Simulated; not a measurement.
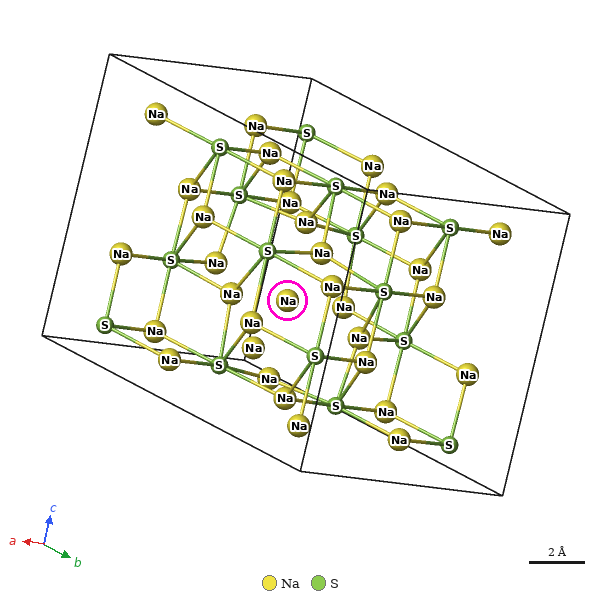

Figure: ball-and-stick view from a general direction. The supercell is outlined; an atom on or near a face, edge or corner is repeated at each equivalent position. The host is Na₂S, in a cell of 48 sites, and the cell is neutral. A ring marks the defect's site.

> Describe the defect.

Sodium on a sulfur site (an antisite). It has no bonds drawn to it.

The numbers come from DFT PBE, scalar-relativistic, plane waves, PAW, using wavefunction cutoff 420 eV, a 2×2×2 k-point grid, Gaussian smearing of 0.01 eV, collinear spins.

> Is there a net spin in the supercell?

Yes, a net moment of 0.5 μB per cell in this solution, though bands are partly filled on the k-mesh, so it needn't be a moment of the defect.

The atoms were relaxed in the host's cell with DFT PBE, scalar-relativistic, plane waves, PAW.

Cost: the PBE relaxation behind this (48 atoms in its input) took 2.8 min on 4 threads of Arm Neoverse V1, with a peak memory of 4 GiB. The machine was shared with other jobs. The program was a development build.
